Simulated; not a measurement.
The structure in question:

```xyz
8
Lattice="2.5127 -0.0143 0.0064 -1.2687 2.1282 0.0017 0.1261 0.1114 47.4252" Properties=species:S:1:pos:R:3 pbc="T T T"
C    -1.1605    2.2014   37.2832
C    -1.2183    2.1373   13.6727
C     2.5880    0.0883   33.7596
C     2.5308    0.0236   10.1501
C     0.0657    1.5206   33.7564
C     0.0086    1.4558   10.1469
C     1.3619    0.7691   37.2864
C     1.3041    0.7051   13.6760
```

### Work out the structure from the coordinates.

The element is carbon. The cell holds eight atoms. The C atoms are each bonded to three C in a trigonal planar arrangement at 1.42 to 1.45 Å. The contacts within bonding distance build C layers parallel to (001).

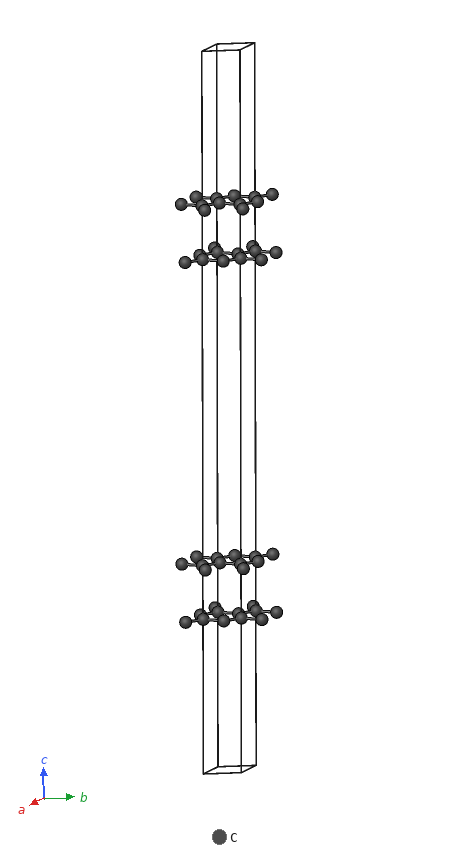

The figure gives a ball-and-stick picture of the atoms, viewed slightly off an axis. Lines trace the edges of the simulation cell. Neighbours across the faces are drawn wherever a bond reaches them. Colours: carbon dark grey.

The structure was taken from a structure listed in the Materials Project. The cell was then strained or its atoms displaced on purpose. The atoms were relaxed in a fixed cell with the program, DFT r2SCAN, scalar-relativistic, plane waves, PAW.

Time and hardware: the r2SCAN relaxation behind this (8 atoms in its input) took 13 min (wall time) on 2 threads of AMD EPYC 7R43 (Zen 3), with a peak memory of 1.7 GiB. Command: `dft run input.yaml --threads 2 --pin off --max-ram 5120MiB --backend cpu --events-out ev --progress --plain --runs-dir out`. The host was shared, and the program was a development build.
